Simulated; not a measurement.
## Ru: a changed input and its effect

System: Ru (P6₃/mmc, 2 atoms in the cell).
Method of the first run: DFT PBEsol, scalar-relativistic, plane waves, PAW, no spin polarisation.

The structure derives from a Materials Project entry. Text and figures count atoms from 1; the logs count them from 0 in places.

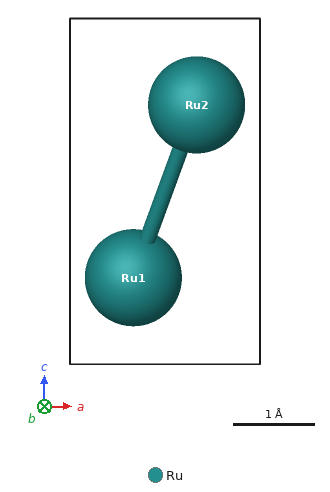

**Figure 1.** The input geometry (ball-and-stick view of the cell of the calculation, along the b axis; atoms are numbered from 1 in the order of the input). An atom can appear more than once, as a periodic image. Near neighbours in the periodic cell (some may lie outside the picture): Ru has 12 Ru at 2.65 to 2.71 Å.

Input file, the first run:
```yaml
crystal:
  lattice:
    - [2.7078263433, 0.0, 0.0]
    - [-1.3539131716, 2.3450464023, 0.0]
    - [0.0, 0.0, 4.26810178]
  atoms:
    - { symbol: Ru, position: [0.33333333, 0.66666667, 0.25] }
    - { symbol: Ru, position: [0.66666667, 0.33333333, 0.75] }
basis:
  ecutwfc: 420
kpoints:
  mp_grid: { grid: [6, 6, 4] }
hamiltonian:
  xc: pbesol
scf:
  occupations: { method: gaussian, width: 0.1 }
output:
  forces: true
  stress: true
  eigenvalues: true
```

Launched with:
```bash
dft run input.yaml --threads 1 --pin off --max-ram 2560MiB --backend cpu --events-out ev --progress --plain --runs-dir out
```

Hardware: 1 thread of Arm Neoverse V2, 24 GiB of memory available, shared host.

Output, shortened to warnings, some set-up lines, iterations and results (the first run):
```
Basis set: ecut = 420 eV, 537 PW (Γ), exchange–correlation on 40×40×60 points (8 copies of the dense FFT grid, shifted against one another)
Symmetry: 24 space group operations
k-points: 21 of 144
Initial density: superposition of atomic densities (neutral atoms: chi_scale 0, normalization atom), corrected by the library's trained network
[...]
SCF iter   1: F=—  HF=-11632.938441 eV  |F-HF|=—  |Δ(HF+E_count)|=         —  Δρ=1.07e-2  dr2=1.80e-2  ethr=1.77e-3  ⟨swp⟩=5.0  Hψ=1624  notcnv=0
SCF iter   2: F=—  HF=-11632.935883 eV  |F-HF|=—  |Δ(HF+E_count)|=   2.56e-3  Δρ=5.55e-3  dr2=4.49e-3  ethr=5.62e-5  ⟨swp⟩=3.0  Hψ=796  notcnv=0
SCF iter   3: F=—  HF=-11632.935083 eV  |F-HF|=—  |Δ(HF+E_count)|=   8.00e-4  Δρ=3.71e-4  dr2=1.20e-5  ethr=1.40e-5  ⟨swp⟩=2.0  Hψ=580  notcnv=0
SCF iter   4: F=—  HF=-11632.935078 eV  |F-HF|=—  |Δ(HF+E_count)|=   5.13e-6  Δρ=9.43e-5  dr2=1.34e-6  ethr=3.75e-8  ⟨swp⟩=2.0  Hψ=754  notcnv=0
SCF iter   5: F=-11632.935078 eV  HF=-11632.935078 eV  |F-HF|=5.36e-8  |Δ(HF+E_count)|=   2.07e-7  Δρ=2.62e-5  dr2=8.09e-8  ethr=4.19e-9  ⟨swp⟩=2.2  Hψ=708  notcnv=0
SCF iter   6: F=-11632.935078 eV  HF=-11632.935078 eV  |F-HF|=1.96e-10  |Δ(HF+E_count)|=   3.08e-8  Δρ=4.65e-6  dr2=2.66e-9  ethr=2.53e-10  ⟨swp⟩=3.2  Hψ=1677  notcnv=0
SCF 1 converged in 6 iterations: F = -11632.935078 eV  dr2 = 2.66e-9
SCF converged after 6 iterations
Free energy (F): -11632.935078 eV
Harris-Foulkes:  -11632.935078 eV  (|F-HF|=1.96e-10)
Internal energy: -11632.919195 eV  (E = F + TS)
E sigma→0 (E₀):  -11632.927137 eV
Entropy (-TS):   -0.015882 eV (-7.941 meV/atom)
Fermi energy:    23.677654 eV
--- Per-component energies (eV) ---
  E_band       = -108.479185
  E_kinetic    = 1028.049900
  E_local      = -2512.531304  (includes V_loc(G=0)·N_el)
  E_nonlocal   = 689.322182
  E_hartree    = 804.410568
  E_xc         = -379.089406
  E_vxc        = -477.551618  (∫ρ·V_xc dr)
  E_paw        = -6798.721951  (= ΣΔE_a)
  E_vpaw       = -444.591800  (= ΣTr[D̂ρ^β])
  E_aug_tail   = -0.000422  (compensation charges beyond the density's cutoff)
  E_ewald      = -4464.865355
  E_core_change = 0.506592  (= ΣΔE_core)
  E_smearing   = -0.015882  (= −TS)
  E_closure    = 0.000000  (closes the sum)
  Σ components = -11632.935078   (vs F -11632.935078, Δ=0.00e0)
--- Forces (eV/Å), atoms counted from 1 ---
  atom   1  Ru     0.00000000     0.00000000    -0.00000000
  atom   2  Ru    -0.00000000    -0.00000000     0.00000000
  max |Σ_I F_I| component: 1.85e-17 eV/Å
--- Stress (GPa, compression-positive) ---
       -3.290752       0.000000      -0.000000
        0.000000      -3.290752       0.000000
       -0.000000       0.000000      -8.116955
  P = ⅓ Tr σ = -4.8995 GPa (-48.995 kbar)
```

For the second run the input was changed thus:
```diff
-    - [2.7078263433, 0.0, 0.0]
-    - [-1.3539131716, 2.3450464023, 0.0]
-    - [0.0, 0.0, 4.26810178]
+    - [2.6894812021, 0.0, 0.0]
+    - [-1.344740601, 2.329159044, 0.0]
+    - [0.0, 0.0, 4.251943051]
-    - { symbol: Ru, position: [0.33333333, 0.66666667, 0.25] }
-    - { symbol: Ru, position: [0.66666667, 0.33333333, 0.75] }
+    - { symbol: Ru, position: [0.3333333333, 0.6666666667, 0.25] }
+    - { symbol: Ru, position: [0.6666666667, 0.3333333333, 0.75] }
-  mp_grid: { grid: [6, 6, 4] }
+  mp_grid: { grid: [24, 24, 12] }
```

Predict how the results change.

With the same functional and potentials, the second run lies 38.1 meV per atom lower (other lines of the input change too). The pressure goes from −4.90 to 0.06 GPa. The volume per atom goes from 13.55 to 13.32 Å³. The number of SCF iterations is the same. The irreducible k-points go from 21 to 427.

Output, shortened to warnings, some set-up lines, iterations and results (the second run):
```
Basis set: ecut = 420 eV, 537 PW (Γ), exchange–correlation on 36×36×60 points (8 copies of the dense FFT grid, shifted against one another)
Symmetry: 24 space group operations
k-points: 427 of 6912
Initial density: superposition of atomic densities (neutral atoms: chi_scale 0, normalization atom), corrected by the library's trained network
[...]
SCF iter   1: F=—  HF=-11633.015338 eV  |F-HF|=—  |Δ(HF+E_count)|=         —  Δρ=1.09e-2  dr2=1.98e-2  ethr=1.77e-3  ⟨swp⟩=5.0  Hψ=32988  notcnv=0
SCF iter   2: F=—  HF=-11633.012216 eV  |F-HF|=—  |Δ(HF+E_count)|=   3.12e-3  Δρ=5.66e-3  dr2=5.02e-3  ethr=6.20e-5  ⟨swp⟩=2.7  Hψ=15517  notcnv=0
SCF iter   3: F=—  HF=-11633.011276 eV  |F-HF|=—  |Δ(HF+E_count)|=   9.40e-4  Δρ=3.69e-4  dr2=1.11e-5  ethr=1.57e-5  ⟨swp⟩=2.0  Hψ=11913  notcnv=0
SCF iter   4: F=—  HF=-11633.011270 eV  |F-HF|=—  |Δ(HF+E_count)|=   6.35e-6  Δρ=8.22e-5  dr2=1.23e-6  ethr=3.46e-8  ⟨swp⟩=2.0  Hψ=15330  notcnv=0
SCF iter   5: F=-11633.011270 eV  HF=-11633.011270 eV  |F-HF|=1.26e-8  |Δ(HF+E_count)|=   3.13e-7  Δρ=1.33e-5  dr2=2.57e-8  ethr=3.86e-9  ⟨swp⟩=2.0  Hψ=14063  notcnv=0
SCF iter   6: F=-11633.011270 eV  HF=-11633.011270 eV  |F-HF|=7.51e-10  |Δ(HF+E_count)|=   4.01e-9  Δρ=2.87e-6  dr2=1.18e-9  ethr=8.04e-11  ⟨swp⟩=2.5  Hψ=28359  notcnv=0
SCF 1 converged in 6 iterations: F = -11633.011270 eV  dr2 = 1.18e-9
SCF converged after 6 iterations
Free energy (F): -11633.011270 eV
Harris-Foulkes:  -11633.011270 eV  (|F-HF|=7.51e-10)
Internal energy: -11633.002400 eV  (E = F + TS)
E sigma→0 (E₀):  -11633.006835 eV
Entropy (-TS):   -0.008870 eV (-4.435 meV/atom)
Fermi energy:    23.955645 eV
--- Per-component energies (eV) ---
  E_band       = -94.124646
  E_kinetic    = 1029.488151
  E_local      = -2475.876427  (includes V_loc(G=0)·N_el)
  E_nonlocal   = 689.307645
  E_hartree    = 792.962965
  E_xc         = -379.672647
  E_vxc        = -478.328579  (∫ρ·V_xc dr)
  E_paw        = -6798.771201  (= ΣΔE_a)
  E_vpaw       = -444.642305  (= ΣTr[D̂ρ^β])
  E_aug_tail   = -0.000439  (compensation charges beyond the density's cutoff)
  E_ewald      = -4490.947040
  E_core_change = 0.506592  (= ΣΔE_core)
  E_smearing   = -0.008870  (= −TS)
  E_closure    = -0.000000  (closes the sum)
  Σ components = -11633.011270   (vs F -11633.011270, Δ=0.00e0)
--- Forces (eV/Å), atoms counted from 1 ---
  atom   1  Ru    -0.00000000     0.00000000     0.00000000
  atom   2  Ru     0.00000000    -0.00000000     0.00000000
  max |Σ_I F_I| component: 9.25e-18 eV/Å
--- Stress (GPa, compression-positive) ---
        0.406592       0.000000       0.000000
        0.000000       0.406592       0.000000
        0.000000       0.000000      -0.641869
  P = ⅓ Tr σ = 0.0571 GPa (0.571 kbar)
```

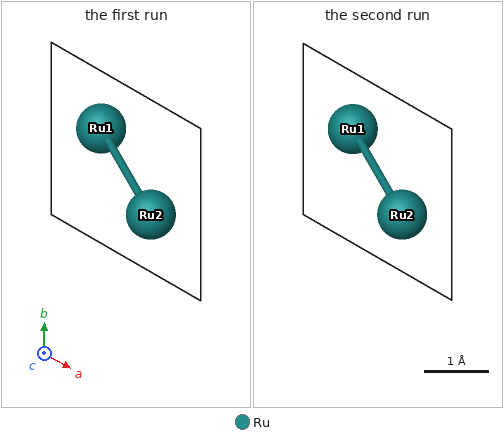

**Figure 2.** The two input geometries at one scale (ball-and-stick view of the cell of the calculation, along the c axis). The atoms keep their places relative to the cell (all moves are under 0.005 Å). The volume changes by −1.7 %, with a = b 2.708 → 2.689 Å (−0.7 %), c 4.268 → 4.252 Å (−0.4 %). Among the contacts that change: Ru1–Ru1 2.708 → 2.689 Å, Ru1–Ru2 2.645 → 2.633 Å.

The two runs side by side:

```csv
quantity,the first run,the second run
outcome,converged,converged
free energy per atom (eV),−5816.4675,−5816.5056
"energy per atom, smearing taken to zero (eV)",−5816.4636,−5816.5034
gap on the mesh (eV),0.00,0.00
pressure (GPa),−4.90,0.06
volume per atom (Å³),13.55,13.32
largest force (eV/Å),0.000,0.000
SCF iterations,6,6
irreducible k-points,21,427
plane waves at Γ,537,537
wall time (shared host),0.78 s,9.4 s
```
